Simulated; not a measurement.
## Electronic structure of MnSe in real space

```cif
data_structure
_symmetry_space_group_name_H-M 'P 1'
_symmetry_Int_Tables_number 1
_cell_length_a 3.8594
_cell_length_b 3.8594
_cell_length_c 5.9724
_cell_angle_alpha 90.000
_cell_angle_beta 90.000
_cell_angle_gamma 120.000
_cell_volume 77.04
loop_
_atom_site_label
_atom_site_type_symbol
_atom_site_fract_x
_atom_site_fract_y
_atom_site_fract_z
_atom_site_occupancy
Mn1 Mn 0.00000 0.00000 0.00000 1
Mn2 Mn 0.00000 0.00000 0.50000 1
Se1 Se 0.66667 0.33333 0.25000 1
Se2 Se 0.33333 0.66667 0.75000 1
```

Space group P6₃/mmc; a cell that goes back to a database of computed crystals (as listed there, or changed since), not necessarily the ambient phase; spin-polarised.

Level of theory: DFT PBE, scalar-relativistic, plane waves, PAW.

In a PAW calculation such maps are meaningful between the atoms, not at the nuclei.

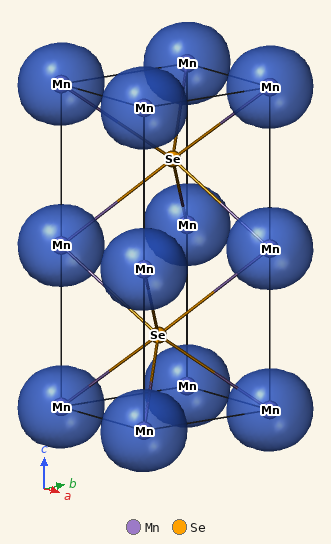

Figure 1. Isosurface of the spin density (up minus down) at +0.4 e/Å³ (blue), seen slightly off an axis. Sticks mark near contacts.

Describe the spin distribution.

Answer. The largest spin moments sit on Mn: +4.0 μB (×2) in one cell of 4 atoms, with smaller moments on Se (up to +0.07 μB): parallel moments (a ferromagnetic arrangement) in this solution. The cell of the calculation (4 atoms) carries 8.6 μB of net spin moment.

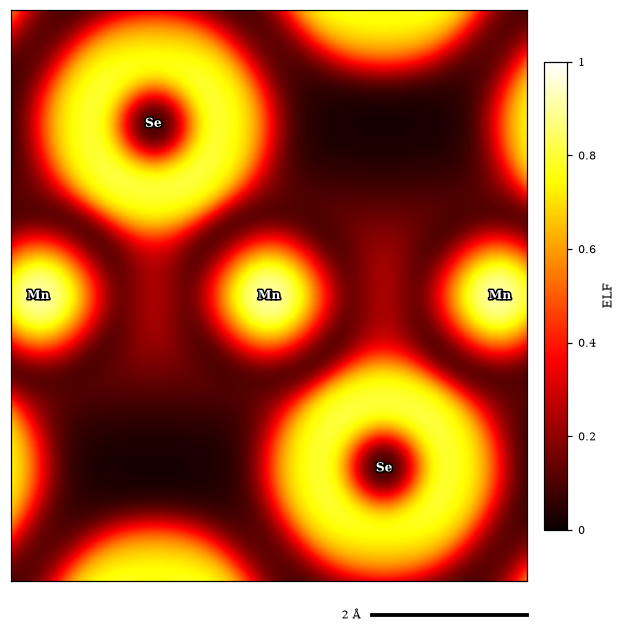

Figure 2. ELF on the (110) plane of the conventional cell.

What does the map show?

Answer. Atoms in the plane: Mn and Se.
Mn–Se (2.68 Å): the ELF is about 0.45 at the midpoint.
The features right at Mn lie inside the PAW spheres, where the map follows smoothed inner orbitals and isn't to be read closely.

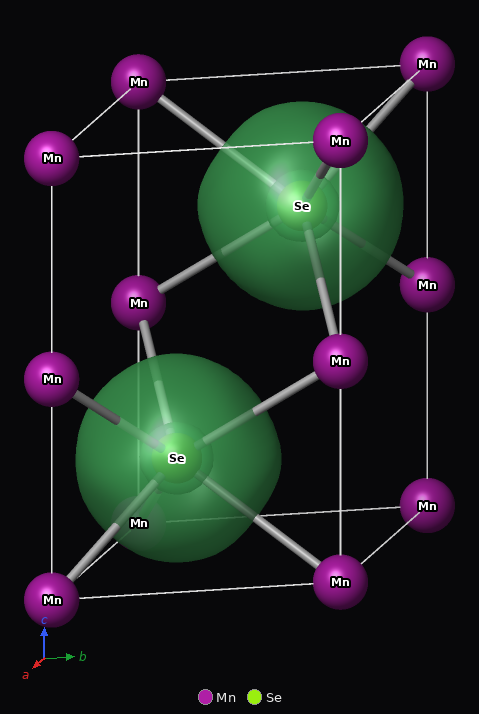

Figure 3. Isosurface of the ELF at 0.55 (green), seen slightly off an axis. Only the valence region is drawn (cores and ρ < 0.01 e/Å³ removed). Sticks mark near contacts.

What do the ELF domains correspond to?

Answer. At this value the surface marks out two regions wrapped around Se (the valence shell of each), counted in one cell of 4 atoms. Regions shared between cells count once.

Does the calculation give a band gap?

Answer. It has no gap at the Fermi level in this calculation; for some compounds with open d or f shells that is a failure of the functional, or of the magnetic order tried, and not a property.

Run time: a run of the PBE single point behind this (4 atoms in its input) took 55 s (wall time) on one thread of Arm Neoverse V1, with a peak memory of 0.67 GiB. The command was `dft run input.yaml --threads 1 --pin off --max-ram 2560MiB --backend cpu --events-out ev --progress --plain --runs-dir out`. The host was shared, so the time is rough. The program was a development build.
